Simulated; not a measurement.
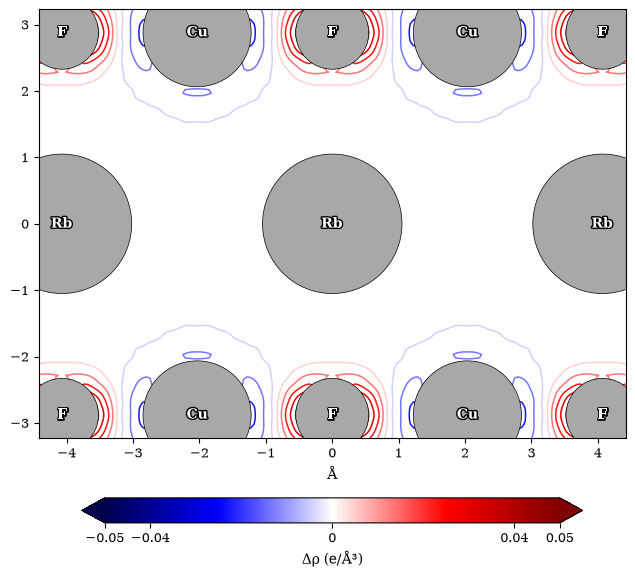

RbCuF3. Difference of the valence pseudo-densities of two functionals at the same geometry, on the (011) plane of the calculation cell: one of PBE and r2SCAN less the other.

Space group Pm-3m; a cell that goes back to a database of computed crystals (as listed there, or changed since), not necessarily the ambient phase; spin-polarised.

Both computed with an electronic-structure code (plane waves, PAW), on the same k-point mesh. Grey discs cover the atomic cores.

```cif
data_structure
_symmetry_space_group_name_H-M 'P 1'
_symmetry_Int_Tables_number 1
_cell_length_a 4.0700
_cell_length_b 4.0700
_cell_length_c 4.0700
_cell_angle_alpha 90.000
_cell_angle_beta 90.000
_cell_angle_gamma 90.000
_cell_volume 67.42
loop_
_atom_site_label
_atom_site_type_symbol
_atom_site_fract_x
_atom_site_fract_y
_atom_site_fract_z
_atom_site_occupancy
Rb1 Rb 0.50000 0.50000 0.50000 1
Cu1 Cu 0.00000 0.00000 0.00000 1
F1 F 0.50000 0.00000 0.00000 1
F2 F 0.00000 0.00000 0.50000 1
F3 F 0.00000 0.50000 0.00000 1
```

Which was subtracted from which, and what does the map show?

Answer. It is r2SCAN less PBE. Against PBE, r2SCAN gives less density around Cu (−0.013 e/Å³ on average at 1.0 Å from the nucleus), more density around F (+0.014 e/Å³ on average at 0.7 Å from the nucleus) and a change of −0.013 e/Å³ at the midpoint of Cu–F.

Wall-clock times with 5 atoms in the input: PBE single point, 31 s; r2SCAN single point, 53 s. They ran on one thread of AMD EPYC 7B13 (Zen 3). Launch command: `dft run input.yaml --threads 1 --pin off --max-ram 2560MiB --backend cpu --events-out ev --progress --plain --runs-dir out`. Each time covers all that its run computed. The hosts were shared, so the times are rough. The program was a development build.
